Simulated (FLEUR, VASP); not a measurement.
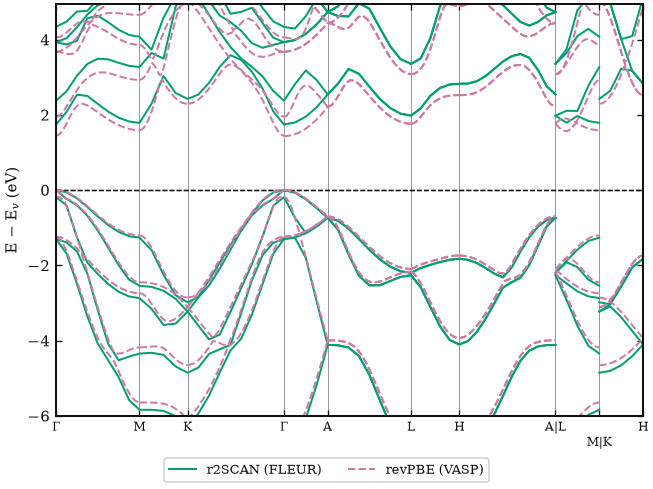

Band structures of wurtzite GaP, space group P6_3mc (No. 186), 4 atoms in the cell (a = 3.842 Å, c = 6.333 Å (hexagonal axes)), by two methods on the same cell. Each is counted from its own valence-band top.

**What changes from one method to the other?**

r2SCAN (FLEUR) gives a gap of 1.74 eV along the path and revPBE (VASP) gives a gap of 1.43 eV along the path.

Settings. r2SCAN (FLEUR): all-electron, no spin polarisation, no spin-orbit coupling, 8×8×4 k mesh, Fermi-Dirac smearing of 0.05 eV (FLEUR). revPBE (VASP): VASP PAW PBE potentials, release 64 (Ga_d, P), no spin polarisation, no spin-orbit coupling, 8×8×4 k mesh, 520 eV cutoff, Fermi-Dirac smearing of 0.05 eV (VASP 6.6.1).

The two runs differ in program as well. LDA, GGA and most meta-GGA functionals understate gaps. The usual form of GaP is zincblende. revPBE (VASP): the PAW data sets were made with another functional. r2SCAN (FLEUR): the meta-GGA is that of a development version, with a GGA for the radial functions and cores and without core tails.

Wall times: r2SCAN band structure in FLEUR, 3.5 min on 4 MPI ranks of Intel Xeon Platinum 8488C (Sapphire Rapids). The hosts were shared with other jobs.
